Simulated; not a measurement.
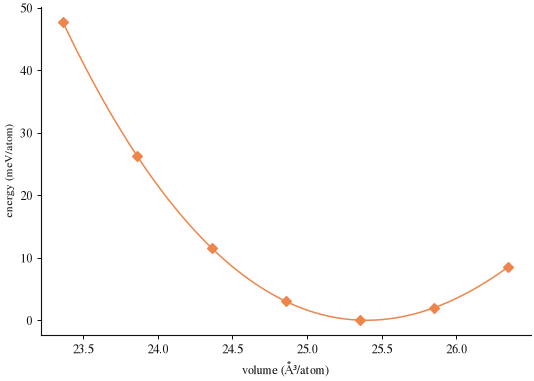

Plotted: energy against volume for HfSeS, space group P3m1 (No. 156).

The given structure:
```
Hf Se S
1.0
     3.70204    0.00000    0.00000
    -1.85102    3.20606    0.00000
     0.00000    0.00000    6.28316
Hf Se S
1 1 1
Direct
  0.00000 0.00000 0.98812
  0.33333 0.66667 0.24248
  0.66667 0.33333 0.76939
```

Calculation: all-electron LAPW DFT, no spin polarisation; energies at scaled volumes of the given cell, shape and fractions fixed, counted from the fit's minimum, third-order Birch-Murnaghan fit. Level: PBE.

- k mesh: 8×8×5
- occupations: Fermi–Dirac
- smearing width: 0.05 eV
- potentials: all electron LAPW, scalar relativistic
- program settings: basis error eV/atom 0.001

From this curve and the settings, what does the calculation give for the pressure at the same points?

The pressure falls from 8.06 GPa at volume 23.37 Å³/atom to −2.79 GPa at 26.35 Å³/atom, and changes sign near 25.40 Å³/atom.

| volume (Å³/atom) | pressure (GPa) |
| --- | --- |
| 23.37 | 8.06 |
| 23.86 | 5.78 |
| 24.36 | 3.71 |
| 24.86 | 1.84 |
| 25.36 | 0.14 |
| 25.85 | −1.40 |
| 26.35 | −2.79 |

Limits of the calculation: the atomic fractions, and in a volume scan the shape, are frozen while scaling, which makes layered, chain and framework solids too stiff.

Timing: the PBE equation of state behind this (3 atoms in its input) took 5.5 min (wall time) on 2 threads of Arm Neoverse V1. The host was shared, so the time is rough. The program was a development build.
